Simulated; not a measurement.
```
Si P O
1.0
     4.71580    0.00000    0.00000
    -2.35790    4.08400    0.00000
     0.00000    0.00000   11.91700
Si P O
2 4 14
Direct
  0.00000 0.00000 0.00000
  0.00000 0.00000 0.50000
  0.66667 0.33333 0.38078
  0.33333 0.66667 0.88078
  0.66667 0.33333 0.11922
  0.33333 0.66667 0.61922
  0.94501 0.27345 0.08677
  0.67155 0.94501 0.58677
  0.72655 0.67155 0.08677
  0.05499 0.72655 0.58677
  0.32845 0.05499 0.08677
  0.27345 0.32845 0.58677
  0.66667 0.33333 0.25000
  0.33333 0.66667 0.75000
  0.94502 0.27346 0.41323
  0.67155 0.94502 0.91323
  0.72654 0.67155 0.41323
  0.05498 0.72654 0.91323
  0.32845 0.05498 0.41323
  0.27346 0.32845 0.91323
```

Space group P6₃/m (the run itself found P63); computed pressure about 5 GPa in this cell.

Level of theory: DFT, PBE, plane-wave PAW, default files, scalar-relativistic.

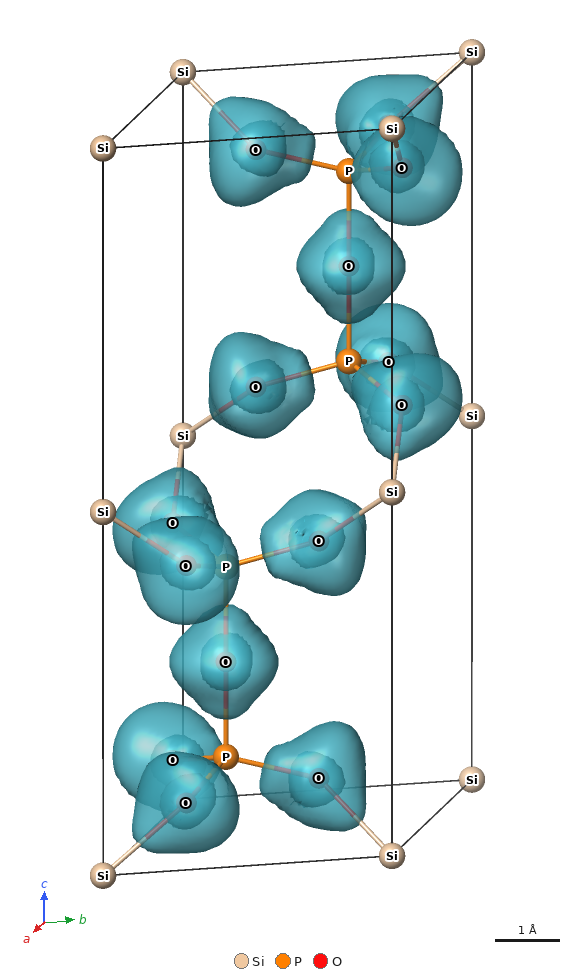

SiP₂O₇. Isosurface of the electron localisation function at 0.75 (cyan), seen slightly off an axis. Core shells and regions of very low density are left out. Sticks mark near contacts.

In a PAW calculation such maps are meaningful between the atoms, not at the nuclei.

Identify the bonds, lone pairs and shells in this picture.

Answer. The ELF exceeds this value in 14 regions on O in which the atom's valence shell and bonds are merged, counted in one cell of 20 atoms. Regions shared between cells count once. Along the contacts the grid gives the following. P–O (1.52 Å): the ELF peaks at about 0.85 between the atoms (a polar covalent bond). Si–O (1.77 Å): the ELF peaks at about 0.85 between the atoms.

Does the calculation give a band gap?

Answer. It is gapped, with a Kohn–Sham gap of 6.2 eV at the computed k-points, an upper bound to the gap of this method.

Time and hardware: the run behind this (20 atoms in its input) took 50 s (wall time) on 4 threads of Intel Xeon Platinum 8259CL (Skylake/Cascade Lake), with a peak memory of 0.91 GiB. Launch command: `dft run input.yaml --threads 4 --pin off --max-ram 8192MiB --backend cpu --events-out ev --progress --plain --runs-dir out`. The host was shared, and the program was a development build.
